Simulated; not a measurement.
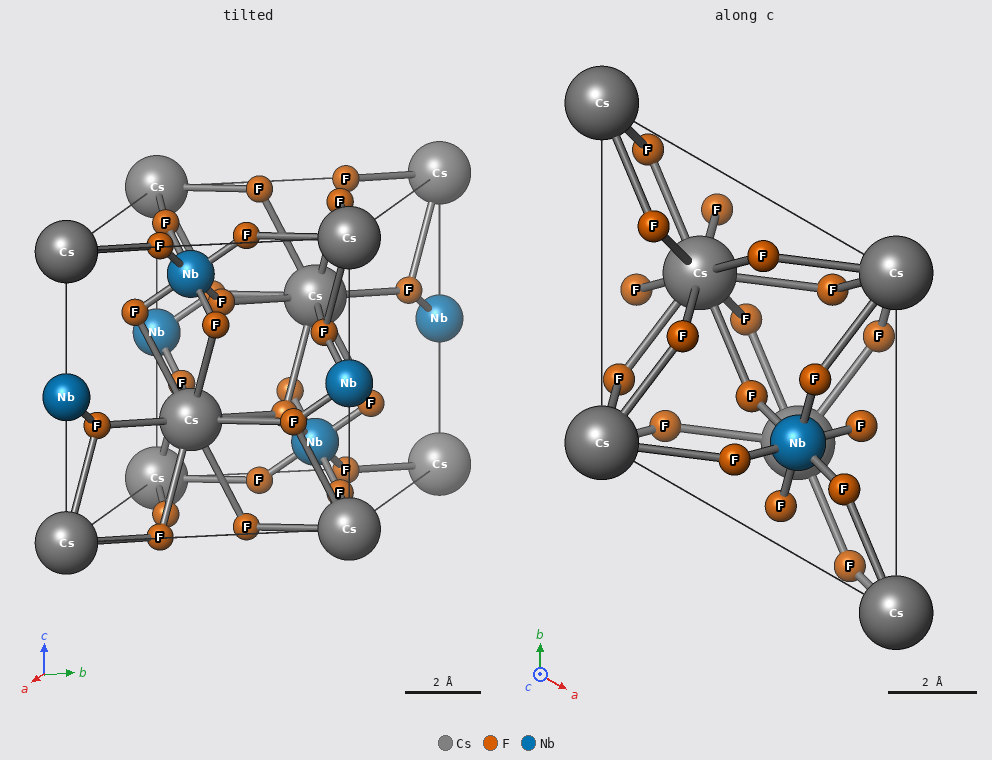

The crystal in a ball-and-stick representation, seen slightly off an axis and along the c axis. The edges of the conventional unit cell are marked. Cell: a = 7.78 Å, b = 7.78 Å, c = 8.08 Å, α = 90.00°, β = 90.00°, γ = 120.00°.

The geometry is that of a structure as deposited in the Crystallography Open Database, scaled to 96.9 % of the listed volume, without relaxation. It went into a calculation with the program.

### Characterise what is shown.

The solid is CsNbF6. The atoms follow space group R-3 (No. 148); the Bravais lattice is rhombohedral (trigonal R). The cell comprises 3 formula units: 3 Cs, 3 Nb, 18 F. The coordination shell of Cs holds twelve F at about 3.1 to 3.3 Å. Each F has two Cs and one Nb (about 3.1 to 3.3 Å to Cs, 1.9 Å to Nb). Each Nb atom is coordinated by six F in an octahedral arrangement at about 1.9 Å. With all bonds counted the structure is a three-dimensional framework. Leaving out the bonds to Cs, what remains is separate NbF6 groups.

Results below were computed with DFT, PAW plane waves, LDA; the settings were plane waves to 420 eV, k-points about 0.24 Å⁻¹ apart, Gaussian smearing of 0.037 eV, no spin polarisation.

### Is it conducting or gapped at this level?

An insulator at this level, with a gap of 6.22 eV on the k-mesh.

### What net charge does each kind of atom have (Bader)?

Cs +0.95 e; Nb +3.04 e; F -0.66 e.

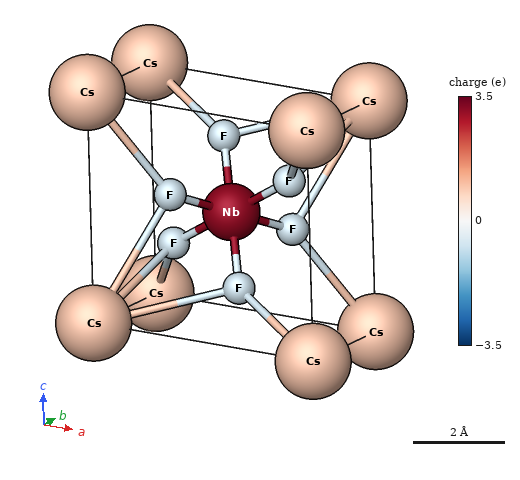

The atoms coloured by those charges. The run's cell of 8 atoms is drawn, so axes and origin can differ from the first picture.

### Is this an equilibrium geometry for the method given?

No. The largest force is 1.32 eV/Å, on F. The pressure is 4.0 GPa, so the cell would expand.

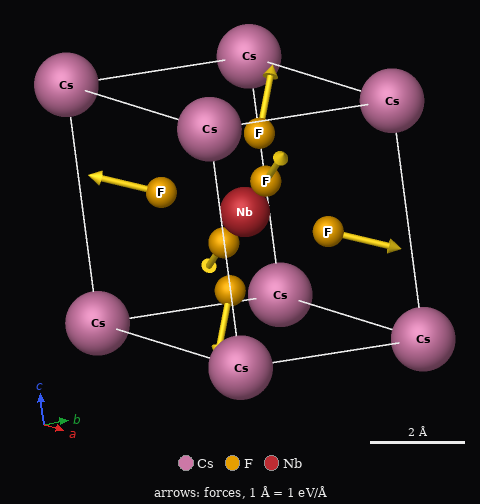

The forces as arrows. The run's cell of 8 atoms is drawn, so axes and origin can differ from the first picture.

Timing: the run behind this (8 atoms in its input) took 67 s (wall time) on one thread (processor not recorded). The program was a development build.
